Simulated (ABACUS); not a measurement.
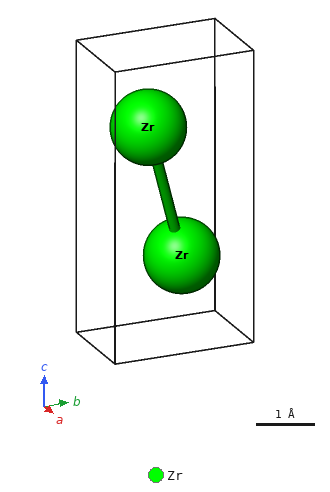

The structure as given in the input (ball-and-stick view of the cell of the calculation, seen slightly off an axis).

# Run report: Zr, band-structure run

- system: Zr (2 atoms in the cell)
- method: Kohn-Sham DFT of a periodic cell, HLE16, PseudoDojo NC SR 0.5 PBE stringent, no spin polarisation (ABACUS 3.10.1)

The structure derives from an entry of the Crystallography Open Database. It belongs to a series of runs on one base structure; here: bands on the converged density.

The input
```
INPUT_PARAMETERS
suffix              Zr
calculation         nscf
basis_type          pw
pseudo_dir          ./
symmetry            -1
dft_functional      GGA_XC_HLE16
ecutwfc             66.0
pseudo_rcut         10
nspin               1
nbands              22
ks_solver           dav
smearing_method     fd
smearing_sigma      0.00367493
scf_thr             1e-08
scf_nmax            100
mixing_type         broyden
mixing_beta         0.7
init_chg            file
pw_diag_thr         1e-07
out_band            1
kpar                4
```

File STRU
```
ATOMIC_SPECIES
Zr 91.2240 Zr.upf

LATTICE_CONSTANT
1.8897261246

LATTICE_VECTORS
3.2320000000 0.0000000000 0.0000000000
-1.6160000000 2.7989941050 0.0000000000
0.0000000000 0.0000000000 5.1470000000

ATOMIC_POSITIONS
Direct

Zr
0.0
2
0.6666666667 0.3333333333 0.7500000000 1 1 1
0.3333333333 0.6666666667 0.2500000000 1 1 1
```

File KPT
```
K_POINTS
12
Line
0.00000000 0.00000000 0.00000000 10 // G
0.50000000 0.00000000 0.00000000 10 // M
0.33333333 0.33333333 0.00000000 10 // K
0.00000000 0.00000000 0.00000000 10 // G
0.00000000 0.00000000 0.50000000 10 // A
0.50000000 0.00000000 0.50000000 10 // L
0.33333333 0.33333333 0.50000000 10 // H
0.00000000 0.00000000 0.50000000 1 // A
0.50000000 0.00000000 0.50000000 10 // L
0.50000000 0.00000000 0.00000000 1 // M
0.33333333 0.33333333 0.00000000 10 // K
0.33333333 0.33333333 0.50000000 1 // H
```

Hardware: 4 threads of AMD EPYC (Zen 4), 16 GiB of memory available, shared host.

Run as:
```bash
OMP_NUM_THREADS=1 mpirun -np 4 abacus > log
```

What the program printed
```
ABACUS v3.10.1

               Atomic-orbital Based Ab-initio Computation at UStc

 ------------------------------------------------------------------------------------

 READING GENERAL INFORMATION
                           global_out_dir = OUT.Zr/
                           global_in_card = INPUT
                               pseudo_dir = ./
                              orbital_dir =
                                    DSIZE = 4
                                    GSIZE = 1

 READING UNITCELL INFORMATION
                                    ntype = 1
                  lattice constant (Bohr) = 1.88973
              lattice constant (Angstrom) = 1

 READING ATOM TYPE 1
                               atom label = Zr
                      L=0, number of zeta = 1
                      L=1, number of zeta = 1
                      L=2, number of zeta = 1
             number of atom for this type = 2

                        TOTAL ATOM NUMBER = 2
DIRECT COORDINATES
    atom                   x                   y                   z     mag                  vx                  vy                  vz
taud_Zr1            0.6666666667        0.3333333333        0.7500000000  0.0000        0.0000000000        0.0000000000        0.0000000000
taud_Zr2            0.3333333333        0.6666666667        0.2500000000  0.0000        0.0000000000        0.0000000000        0.0000000000

                          Volume (Bohr^3) = 314.213
                             Volume (A^3) = 46.5615

 Lattice vectors: (Cartesian coordinate: in unit of a_0)
               +3.232                  +0                  +0
               -1.616            +2.79899                  +0
                   +0                  +0              +5.147
 Reciprocal vectors: (Cartesian coordinate: in unit of 2 pi/a_0)
            +0.309406           +0.178636                  -0
                   -0           +0.357271                  -0
                   +0                  -0           +0.194288
 The esolver type has been set to : ksdft_pw

                PAO radial cut off (Bohr) = 10

 Read in pseudopotential file is Zr.upf
                     pseudopotential type = NC
          exchange-correlation functional = PBE
                 nonlocal core correction = 1
                        valence electrons = 12
                                     lmax = 2
                           number of zeta = 4
                     number of projectors = 6
                           L of projector = 0
                           L of projector = 0
                           L of projector = 1
                           L of projector = 1
                           L of projector = 2
                           L of projector = 2
 XC functional updated to : GGA_XC_HLE16
          exchange-correlation functional = GGA_XC_HLE16
     initial pseudo atomic orbital number = 20

 SETUP THE ELECTRONS NUMBER
            electron number of element Zr = 12
      total electron number of element Zr = 24
            AUTOSET number of electrons:  = 24
                           occupied bands = 12
                                   NBANDS = 22
                                   NLOCAL = 18

%%%%%%%%%%%%%%%%%%%%%%%%%%%%%%%%%%%%%%%%%%%%%%%%%%%%%%%%%%%%%%%%%%%%%%%%%%%%%%%%%%%%%%%%%%%%%%%%%%%%%%%%%%
 Warning: the number of valence electrons in pseudopotential > 4 for Zr: [Kr] 4d2 5s2
 Pseudopotentials with additional electrons can yield (more) accurate outcomes, but may be less efficient.
 If you're confident that your chosen pseudopotential is appropriate, you can safely ignore this warning.
%%%%%%%%%%%%%%%%%%%%%%%%%%%%%%%%%%%%%%%%%%%%%%%%%%%%%%%%%%%%%%%%%%%%%%%%%%%%%%%%%%%%%%%%%%%%%%%%%%%%%%%%%%

 SETUP THE PLANE WAVE BASIS
 energy cutoff for charge/potential (unit:Ry) = 264
            fft grid for charge/potential = [ 32, 32, 54 ]
                        fft grid division = [ 1, 1, 1 ]
        big fft grid for charge/potential = [ 32, 32, 54 ]
                                     nbxx = 55296
                                     nrxx = 55296

 SETUP PLANE WAVES FOR CHARGE/POTENTIAL
                    number of plane waves = 22815
                         number of sticks = 673

 PARALLEL PW FOR CHARGE/POTENTIAL
     PROC   COLUMNS(POT)             PW
        1            673          22815
 --------------- sum -------------------
        1            673          22815
                            number of |g| = 1132
                                  max |g| = 23.8645
                                  min |g| = 0

----------- Double Check Mixing Parameters Begin ------------
mixing_type: broyden
mixing_beta: 0.7
mixing_gg0: 1
mixing_gg0_min: 0.1
mixing_ndim: 8
----------- Double Check Mixing Parameters End ------------

 SETUP K-POINTS
                                    nspin = 1
                                   nkstot = 93
K-POINTS DIRECT COORDINATES
 KPOINTS    DIRECT_X    DIRECT_Y    DIRECT_Z  WEIGHT
       1  0.00000000  0.00000000  0.00000000  1.0000
       2  0.05000000  0.00000000  0.00000000  1.0000
       3  0.10000000  0.00000000  0.00000000  1.0000
       4  0.15000000  0.00000000  0.00000000  1.0000
       5  0.20000000  0.00000000  0.00000000  1.0000
       6  0.25000000  0.00000000  0.00000000  1.0000
       7  0.30000000  0.00000000  0.00000000  1.0000
       8  0.35000000  0.00000000  0.00000000  1.0000
       9  0.40000000  0.00000000  0.00000000  1.0000
      10  0.45000000  0.00000000  0.00000000  1.0000
      11  0.50000000  0.00000000  0.00000000  1.0000
      12  0.48333333  0.03333333  0.00000000  1.0000
      13  0.46666667  0.06666667  0.00000000  1.0000
      14  0.45000000  0.10000000  0.00000000  1.0000
      15  0.43333333  0.13333333  0.00000000  1.0000
      16  0.41666666  0.16666666  0.00000000  1.0000
      17  0.40000000  0.20000000  0.00000000  1.0000
      18  0.38333333  0.23333333  0.00000000  1.0000
      19  0.36666666  0.26666666  0.00000000  1.0000
      20  0.35000000  0.30000000  0.00000000  1.0000
      21  0.33333333  0.33333333  0.00000000  1.0000
      22  0.30000000  0.30000000  0.00000000  1.0000
      23  0.26666666  0.26666666  0.00000000  1.0000
      24  0.23333333  0.23333333  0.00000000  1.0000
      25  0.20000000  0.20000000  0.00000000  1.0000
      26  0.16666666  0.16666666  0.00000000  1.0000
      27  0.13333333  0.13333333  0.00000000  1.0000
      28  0.10000000  0.10000000  0.00000000  1.0000
      29  0.06666667  0.06666667  0.00000000  1.0000
      30  0.03333333  0.03333333  0.00000000  1.0000
[... 63 further k points ...]

           k-point number in this process = 24
       minimum distributed K point number = 23

[... K-POINTS CARTESIAN COORDINATES: 24 rows ...]

[... K-POINTS DIRECT COORDINATES: 24 rows ...]

 SETUP PLANE WAVES FOR WAVE FUNCTIONS
     energy cutoff for wavefunc (unit:Ry) = 66
              fft grid for wave functions = [ 32, 32, 54 ]
                    number of plane waves = 3669
                         number of sticks = 199

 PARALLEL PW FOR WAVE FUNCTIONS
     PROC   COLUMNS(POT)             PW
        1            199           3669
 --------------- sum -------------------
        1            199           3669

 SETUP NONLOCAL PSEUDOPOTENTIALS IN PLANE WAVE BASIS
 Zr non-local projectors:
 projector 1 L=0
 projector 2 L=0
 projector 3 L=1
 projector 4 L=1
 projector 5 L=2
 projector 6 L=2
      TOTAL NUMBER OF NONLOCAL PROJECTORS = 36

 Init Non-Local PseudoPotential table :
 Init Non-Local-Pseudopotential done.

                                     npwx = 2872

 Make real space PAO into reciprocal space.
       max mesh points in Pseudopotential = 1001
     dq(describe PAO in reciprocal space) = 0.01
                                    max q = 979

 number of pseudo atomic orbitals for Zr is 4
WARNING: norm of atomic wavefunction # 3 of atomic type Zr is 0.999918, renormalized
WARNING: norm of atomic wavefunction # 4 of atomic type Zr is 0.999492, renormalized

 -------------------------------------------
 NONSELF-CONSISTENT
 -------------------------------------------
                                 init_chg = file
 try to read charge from file
 Read in the charge density: OUT.Zr//Zr-CHARGE-DENSITY.restart

 PW ALGORITHM --------------- ION=   1  ELEC=   1--------------------------------
 k(1/93) Iter steps (avg)=12 threshold=1e-07
 k(2/93) Iter steps (avg)=12 threshold=1e-07
 k(3/93) Iter steps (avg)=13 threshold=1e-07
 k(4/93) Iter steps (avg)=15 threshold=1e-07
 k(5/93) Iter steps (avg)=12 threshold=1e-07
 k(6/93) Iter steps (avg)=12 threshold=1e-07
 k(7/93) Iter steps (avg)=11 threshold=1e-07
 k(8/93) Iter steps (avg)=10 threshold=1e-07
 k(9/93) Iter steps (avg)=11 threshold=1e-07
 k(10/93) Iter steps (avg)=11 threshold=1e-07
 k(11/93) Iter steps (avg)=15 threshold=1e-07
 k(12/93) Iter steps (avg)=22 threshold=1e-07
 k(13/93) Iter steps (avg)=19 threshold=1e-07
 k(14/93) Iter steps (avg)=15 threshold=1e-07
 k(15/93) Iter steps (avg)=11 threshold=1e-07
 k(16/93) Iter steps (avg)=11 threshold=1e-07
 k(17/93) Iter steps (avg)=9 threshold=1e-07
 k(18/93) Iter steps (avg)=11 threshold=1e-07
 k(19/93) Iter steps (avg)=13 threshold=1e-07
 k(20/93) Iter steps (avg)=11 threshold=1e-07
 k(21/93) Iter steps (avg)=12 threshold=1e-07
 k(22/93) Iter steps (avg)=11 threshold=1e-07
 k(23/93) Iter steps (avg)=12 threshold=1e-07
 k(24/93) Iter steps (avg)=15 threshold=1e-07
[... levels at 24 k points of this process ...]

 Density error is 0.00000000000
                          Error Threshold = 1.00000000000e-07
----------------------------------------------------------
     Energy           Rydberg                 eV
----------------------------------------------------------
 E_KohnSham     -211.8498315641      -2882.3648296125
 E_KS(sigma->0) -211.8486830499      -2882.3492032744
 E_Harris       -211.8498315641      -2882.3648296125
 E_band         -20.4135839717       -277.7410586172
 E_one_elec     -37.0568862822       -504.1848035756
 E_Hartree      29.3731251961        399.6418707336
 E_xc           -50.0263928471       -680.6439931070
 E_Ewald        -154.1373806024      -2097.1466509874
 E_entropy(-TS) -0.0022970285        -0.0312526761
 E_descf        0.0000000000         0.0000000000
 E_exx          0.0000000000         0.0000000000
 E_Fermi        0.8502338545         11.5680250535
----------------------------------------------------------

 charge density convergence is achieved
 final etot is -2882.3648296 eV
 EFERMI = 11.568025053 eV

 STATE ENERGY(eV) AND OCCUPATIONS    NSPIN == 1
 1/24 kpoint (Cartesian) = 0.0000 0.0000 0.0000 (2839 pws)
       1       -39.1546      0.0215054
       2       -39.0263      0.0215054
       3       -17.1826      0.0215054
       4       -16.4572      0.0215054
       5       -16.4572      0.0215054
       6       -16.3467      0.0215054
       7       -16.3378      0.0215054
       8       -16.3378      0.0215054
       9        6.16088      0.0215054
      10        8.67572      0.0215054
      11        12.2440    2.88848e-08
      12        12.2441    2.88846e-08
      13        12.3536    3.22658e-09
      14        12.6852    4.25532e-12
      15        12.8704    1.04749e-13
      16        12.8704    1.04719e-13
      17        13.4004    2.61261e-18
      18        13.4004    2.61260e-18
      19        15.4966    1.61885e-36
      20        15.4966    1.61885e-36
      21        20.5015    5.45987e-80
      22        22.3995        0.00000

 2/24 kpoint (Cartesian) = 0.015470 0.0089318 0.0000 (2831 pws)
       1       -39.1523      0.0215054
       2       -39.0253      0.0215054
       3       -17.1762      0.0215054
       4       -16.4711      0.0215054
       5       -16.4618      0.0215054
       6       -16.3523      0.0215054
       7       -16.3495      0.0215054
       8       -16.3397      0.0215054
       9        6.22829      0.0215054
      10        8.73583      0.0215054
      11        12.0306    2.06471e-06
      12        12.3049    8.55056e-09
      13        12.5219    1.11412e-10
      14        12.5322    9.07028e-11
      15        12.8171    3.04282e-13
      16        12.9270    3.37808e-14
      17        13.3269    1.13557e-17
      18        13.3438    8.09021e-18
      19        15.5360    7.36274e-37
      20        15.7406    1.22996e-38
      21        20.5032    5.28024e-80
      22        22.5546        0.00000

 3/24 kpoint (Cartesian) = 0.030941 0.017864 0.0000 (2835 pws)
       1       -39.1453      0.0215054
       2       -39.0225      0.0215054
       3       -17.1574      0.0215054
       4       -16.5116      0.0215054
       5       -16.4751      0.0215054
       6       -16.3942      0.0215054
       7       -16.3578      0.0215054
       8       -16.3453      0.0215054
       9        6.42626      0.0215054
      10        8.90730      0.0215054
      11        11.7283    0.000838479
      12        12.1084    4.35216e-07
      13        12.4859    2.29251e-10
      14        12.6394    1.06369e-11
      15        12.7858    5.68727e-13
      16        13.0947    1.18028e-15
      17        13.1854    1.92251e-16
      18        13.1926    1.66746e-16
      19        15.6372    9.73101e-38
      20        16.3228    1.07841e-43
      21        20.4927    6.50844e-80
      22        22.9848        0.00000

 4/24 kpoint (Cartesian) = 0.046411 0.026795 0.0000 (2831 pws)
       1       -39.1343      0.0215054
       2       -39.0182      0.0215054
       3       -17.1270      0.0215054
       4       -16.5746      0.0215054
       5       -16.4953      0.0215054
       6       -16.4582      0.0215054
       7       -16.3717      0.0215054
       8       -16.3544      0.0215054
       9        6.74180      0.0215054
      10        9.15953      0.0215054
      11        11.4057      0.0206994
      12        11.5955     0.00787519
      13        12.4456    5.12926e-10
      14        12.7818    6.16955e-13
      15        12.9848    1.06276e-14
      16        13.0244    4.81292e-15
      17        13.0389    3.60571e-15
      18        13.3672    5.07234e-18
      19        15.7658    7.43643e-39
      20        17.0575    4.48446e-50
      21        20.4408    1.83840e-79
      22        23.5513        0.00000

 5/24 kpoint (Cartesian) = 0.061881 0.035727 0.0000 (2836 pws)
       1       -39.1201      0.0215054
       2       -39.0132      0.0215054
       3       -17.0866      0.0215054
       4       -16.6541      0.0215054
       5       -16.5372      0.0215054
       6       -16.5201      0.0215054
       7       -16.3913      0.0215054
       8       -16.3664      0.0215054
       9        7.15213      0.0215054
      10        9.42582      0.0215054
      11        11.0790      0.0215042
      12        11.1227      0.0215025
      13        12.2486    2.63600e-08
      14        12.7562    1.02764e-12
      15        12.8523    1.50373e-13
      16        13.1833    2.00480e-16
      17        13.3635    5.45644e-18
      18        13.7331    3.36463e-21
      19        15.8930    5.84273e-40
      20        17.8553    5.27423e-57
      21        20.3335    1.57115e-78
      22        23.7565        0.00000

 6/24 kpoint (Cartesian) = 0.077351 0.044659 0.0000 (2842 pws)
       1       -39.1038      0.0215054
       2       -39.0081      0.0215054
       3       -17.0384      0.0215054
       4       -16.7423      0.0215054
       5       -16.6225      0.0215054
       6       -16.5468      0.0215054
       7       -16.4165      0.0215054
       8       -16.3803      0.0215054
       9        7.62254      0.0215054
      10        9.58979      0.0215054
      11        10.6038      0.0215054
      12        10.9607      0.0215053
      13        12.1360    2.50595e-07
      14        12.5326    9.00045e-11
      15        12.6815    4.58109e-12
      16        13.6757    1.06131e-20
      17        13.7679    1.67749e-21
      18        14.1748    4.90151e-25
      19        16.0024    6.54556e-41
      20        18.6692    4.49139e-64
      21        20.1836    3.15303e-77
      22        23.0485        0.00000

[... levels at 18 further k points ...]

 --------------------------------------------
 !FINAL_ETOT_IS -2882.364829612501 eV
 --------------------------------------------

 Output bands in file: OUT.Zr/BANDS_1.dat
```

Standard output
```
96
                              ABACUS v3.10.1

               Atomic-orbital Based Ab-initio Computation at UStc

 dft_functional readin is: GGA_XC_HLE16
 dft_functional in pseudopot file is: PBE
 Please make sure this is what you need

%%%%%%%%%%%%%%%%%%%%%%%%%%%%%%%%%%%%%%%%%%%%%%%%%%%%%%%%%%%%%%%%%%%%%%%%%%%%%%%%%%%%%%%%%%%%%%%%%%%%%%%%%
 Warning: the number of valence electrons in pseudopotential > 4 for Zr: [Kr] 4d2 5s2
 Pseudopotentials with additional electrons can yield (more) accurate outcomes, but may be less efficient.
 If you're confident that your chosen pseudopotential is appropriate, you can safely ignore this warning.
%%%%%%%%%%%%%%%%%%%%%%%%%%%%%%%%%%%%%%%%%%%%%%%%%%%%%%%%%%%%%%%%%%%%%%%%%%%%%%%%%%%%%%%%%%%%%%%%%%%%%%%%%

 UNIFORM GRID DIM        : 32 * 32 * 54
 UNIFORM GRID DIM(BIG)   : 32 * 32 * 54
func,idGGA_XC_HLE16 545
 ---------------------------------------------------------
 ---------------------------------------------------------
 SPIN    KPOINTS         PROCESSORS  THREADS
 1       93              4           4
 ---------------------------------------------------------
 Use plane wave basis
 ---------------------------------------------------------
 ELEMENT NATOM       XC
 Zr      2
 ---------------------------------------------------------
 Initial plane wave basis and FFT box
 ---------------------------------------------------------
 -------------------------------------------
 NONSELF-CONSISTENT :
 -------------------------------------------
 START CHARGE      : file
 ITER       ETOT/eV          EDIFF/eV         DRHO     TIME/s
 DA1     -2.88236483e+03   0.00000000e+00   0.0000e+00   2.62
```

Summary

- outcome: converged
- space group (tolerance 0.01 Å): P6₃/mmc (194)
- electrons treated: 24
- Fermi energy of the self-consistent step: 11.530 eV
- wall time: 3 s (CPU time 12 s)
- peak memory: 0.36 GiB
